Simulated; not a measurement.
System: CO₂, space group I-42d, 6 atoms in the primitive cell.

```
O C
1.0
    -1.97473    1.97473    3.01406
     1.97473   -1.97473    3.01406
     1.97473    1.97473   -3.01406
O C
4 2
Direct
  0.87500 0.95980 0.58480
  0.37500 0.29020 0.41520
  0.04020 0.62500 0.91520
  0.70980 0.12500 0.08480
  0.00000 0.00000 0.00000
  0.75000 0.25000 0.50000
```

Computed with an electronic-structure code: revPBE, built-in PAW, no spin polarisation, no spin-orbit coupling, 9×9×9 k mesh, 420 eV cutoff, Fermi-Dirac smearing of 0.05 eV.

What does the calculation give for the electronic structure? The path is Γ–X–Y–Σ–Γ–Z–Σ1–N–P–Y1–Z|X–P.

An insulator. The gap along this path is 7.81 eV and indirect, from the valence-band top at Z to the conduction-band bottom at Γ; the smallest direct gap is 8.23 eV, between Σ and Γ. At N the top valence band lies only 0.02 eV lower. Two bands meet at the valence-band top at Z: it is doubly degenerate (spin aside). The top valence band spans 0.7 eV and the lowest conduction band 1.3 eV. The direct gaps are 8.25 eV at Γ, 8.31 eV at Σ and 9.04 eV at Y.

The PAW data sets were made with another functional. LDA, GGA and most meta-GGA functionals understate gaps. The cell is at 4 GPa in this functional. The cell comes from a database of computed structures, and whether it is the stable form of this composition wasn't checked. In reduced coordinates of the cell that was run, X is (0.5, −0.5, 0), Y is (0.5, −0.5, 0.215), Σ is (0.357, −0.357, 0.357), Z is (0.5, 0.5, −0.5), Σ1 is (0.643, 0.357, −0.357), N is (0.5, 0, 0), P is (0.75, −0.25, −0.25) and Y1 is (0.785, 0.215, −0.5).

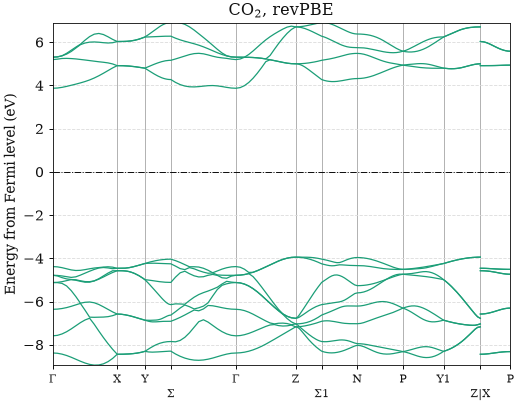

Band structure. Energies are counted from the Fermi level.

Time and hardware: the revPBE band structure behind this (6 atoms in its input) took 7.2 s (wall time) on 2 threads of Intel Xeon Platinum 8375C (Ice Lake), with a peak memory of 0.45 GiB. Launch command: `dft run input.yaml --threads 2 --pin off --max-ram 5632MiB --backend cpu --events-out ev --progress --plain --runs-dir out`. The host was shared with other jobs. The program was a development build.
